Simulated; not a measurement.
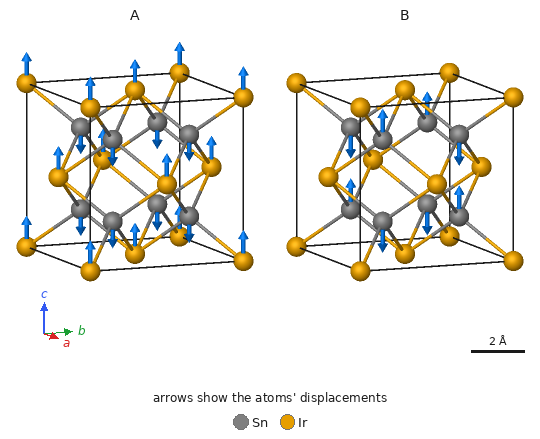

Modes of a crystal of Sn₂Ir at 1.02 times its rest volume, space group Fm-3m (No. 225), at the zone centre (one member of each degenerate set). Displacements are drawn as blue arrows; their common scale and sign are arbitrary. Style: ball-and-stick. Shown: the conventional cell (4 times the calculation's cell), slightly off an axis. Lengths and directions refer to the drawn axes.

These are results of an electronic-structure code, DFT LDA, scalar-relativistic, plane waves, PAW, not measurements.

The frequencies depend somewhat on the k-mesh and the smearing.

Which are infrared-active and which Raman-active?

Answer. A is T₁u, infrared-active by symmetry (140 cm⁻¹). B is T₂g, Raman-active by symmetry (145 cm⁻¹). The crystal has a centre of inversion, so no mode is both. In a metal the free carriers screen the infrared response.

Run time: the LDA phonon run behind this took 89 s on one thread of Arm Neoverse V1, with a peak memory of 1.1 GiB. The host was shared, so the time is rough. The program was a development build.
